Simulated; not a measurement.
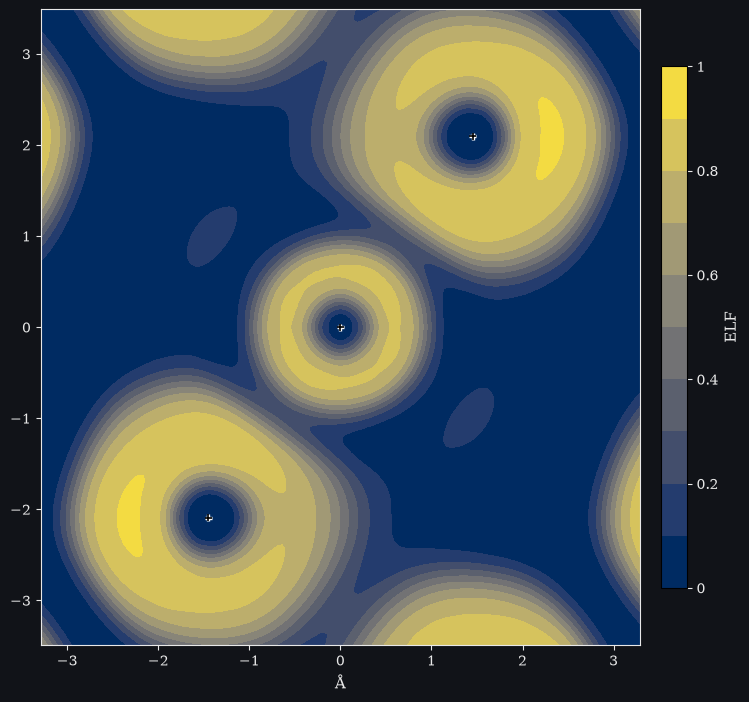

The electron localisation function on a plane through atoms (crosses mark nuclei in the plane).

The calculation used DFT PBEsol, scalar-relativistic, plane waves, PAW.

Candidates:
A. ZrS2, a = 3.63 Å, b = 3.63 Å, c = 5.88 Å, α = 90.00°, β = 90.00°, γ = 120.00°. Space group P-3m1.
B. WC, a = 4.35 Å, b = 4.35 Å, c = 4.35 Å, α = 90.00°, β = 90.00°, γ = 90.00°. Space group Fm-3m; a cell that goes back to a database of computed crystals (as listed there, or changed since), not necessarily the ambient phase.
C. Al3Ni2, a = 4.00 Å, b = 4.00 Å, c = 4.86 Å, α = 90.00°, β = 90.00°, γ = 120.00°. Space group P-3m1; a cell that goes back to a database of computed crystals (as listed there, or changed since), not necessarily the ambient phase; computed without spin polarisation.

**Which candidate gave the map?**

Candidate A: ZrS2 on the (110) plane of the conventional cell, which holds Zr and S. Zr–S (2.55 Å): the ELF peaks at about 0.85 in the valence shell of S, 0.8 Å from its nucleus, and is about 0.40 at the midpoint.

Wall times: PBEsol single point (2 runs, 2 to 3 atoms), 12 to 42 s each; PBEsol cell relaxation (5 atoms), 57 s. They ran on one thread of various Arm Neoverse and Intel Xeon processors. The times give a sense of scale, and aren't a controlled comparison. The hosts were shared, and the program was a development build.
